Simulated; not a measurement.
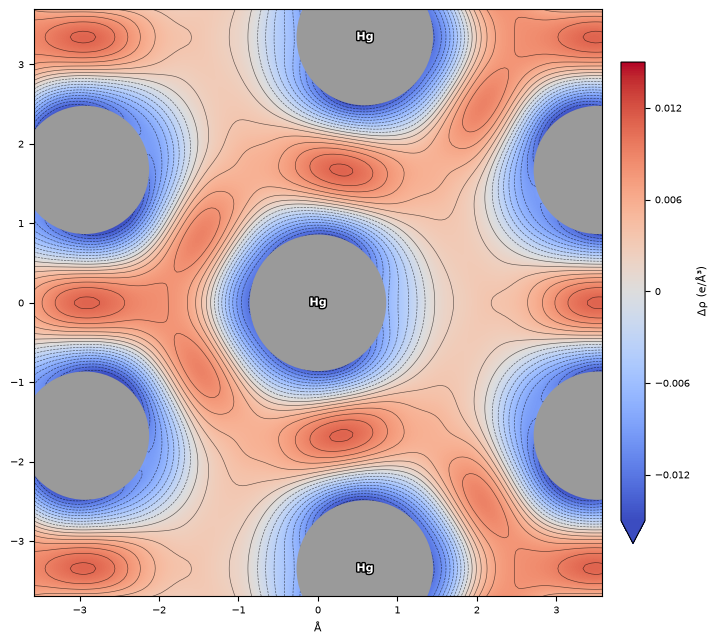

The picture shows: Hg. Bonding charge density, ρ(crystal) − Σ ρ(neutral atoms): a map on the (010) plane of the conventional cell, with grey discs over the atomic cores. Cores are masked to 0.9 Å (Hg).

Space group I-42d. The cell comes from a database of computed structures, not from a measurement.

Computed with DFT PBE, scalar-relativistic, plane waves, PAW.

In a PAW calculation such maps are meaningful between the atoms, not at the nuclei.

The calculation's input:

```
crystal:
  lattice:
    - [-3.227143, 3.227143, 3.344697]
    - [3.227143, -3.227143, 3.344697]
    - [3.227143, 3.227143, -3.344697]
  atoms:
    - { symbol: Hg, position: [0.875, 0.329267, 0.954267] }
    - { symbol: Hg, position: [0.375, 0.920733, 0.045733] }
    - { symbol: Hg, position: [0.670733, 0.625, 0.545733] }
    - { symbol: Hg, position: [0.079267, 0.125, 0.454267] }
basis:
  ecutwfc: 420
  fft_grid_basis: typed
kpoints:
  mp_grid: { grid: [8, 8, 8] }
hamiltonian:
  xc: pbe
  pseudopotentials: { kind: paw }
scf:
  occupations: { method: gaussian, width: 0.05 }
output:
  forces: true
  stress: true
  eigenvalues: true
  bader: true
  write_density: true
  volumetric_format: npy
  elf: true
```

Command:

```sh
dft run input.yaml --threads 1 --pin off --max-ram 2560MiB --backend cpu --events-out ev --progress --plain --runs-dir out
```

The picture shows the conventional cell (a = 6.45 Å, b = 6.45 Å, c = 6.69 Å, α = 90.00°, β = 90.00°, γ = 90.00°).

Question: Describe the bonding charge.

Answer: Over the whole cell, outside the masked cores, the largest gain, 0.011 e/Å³, lies 1.6 Å from a mercury nucleus, and the largest loss lies at the edge of the masked core of Hg.
In all about 0.07 e an atom is rearranged against the free atoms.

Run time: 90 s on 1 thread of Arm Neoverse N1, with other jobs on the host, peak memory 0.49 GiB.
